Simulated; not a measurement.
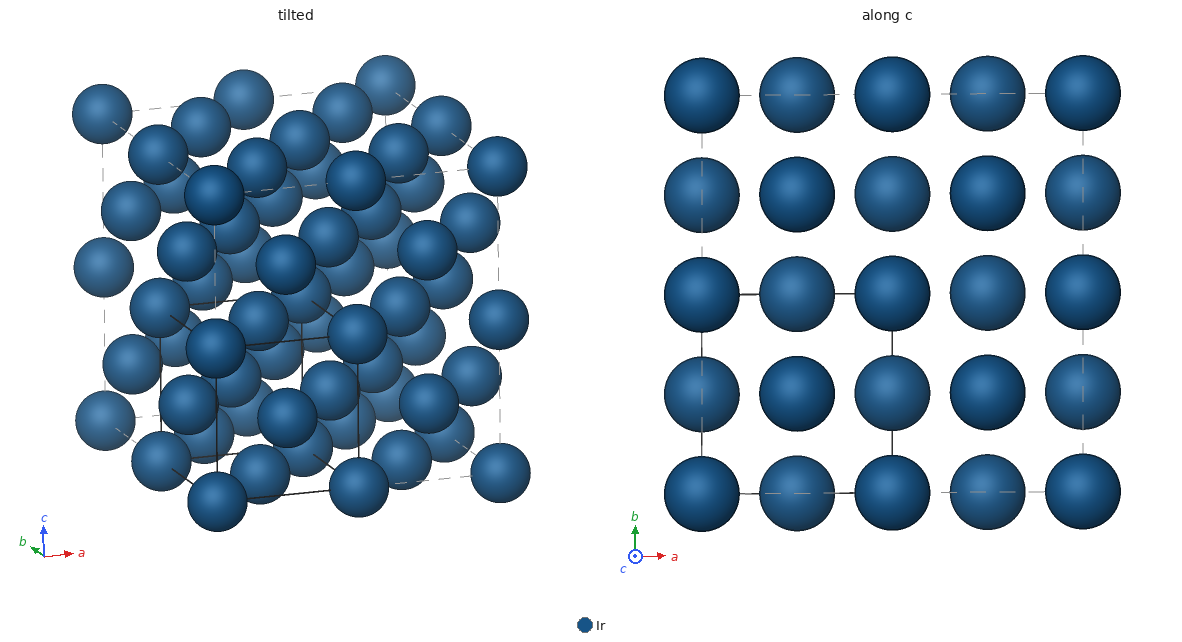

An orthographic spheres-only view of the structure, slightly off an axis and along the c axis. The structure is repeated 2×2×2 times; solid lines mark one drawn cell (a repeat of the simulation cell).

Ir, a = 3.88 Å, b = 4.06 Å, c = 4.05 Å, α = 88.38°, β = 90.19°, γ = 89.62°.

Theory: DFT PBEsol, scalar-relativistic, plane waves, PAW. Numerical settings: 420 eV cutoff, k-points about 0.17 Å⁻¹ apart, Gaussian smearing of 0.1 eV, no spin polarisation.

What is the electronic character?

Answer. No gap: in this calculation bands cross the Fermi level.

What pressure does the calculation give for this cell?

Answer. The computed pressure is -34.6 GPa (stretched: it would shrink). The stress isn't hydrostatic: its largest component is 38.5 GPa in size.

Provenance: a structure as deposited in the Crystallography Open Database. The cell was then strained or its atoms displaced on purpose. The program was used for an electronic-structure calculation on it.

At this level of theory the cell isn't at rest (stretched, at -35 GPa), so its distances can differ from those at equilibrium, the more so the softer the solid.

Run time: the PBEsol single point behind this needed 46 s (wall time) on one thread (processor not recorded). Command: `dft run input.yaml --threads 1 --pin off --max-ram 1331MiB --backend cpu --events-out ev --progress --plain --runs-dir out`. The program was a development build.
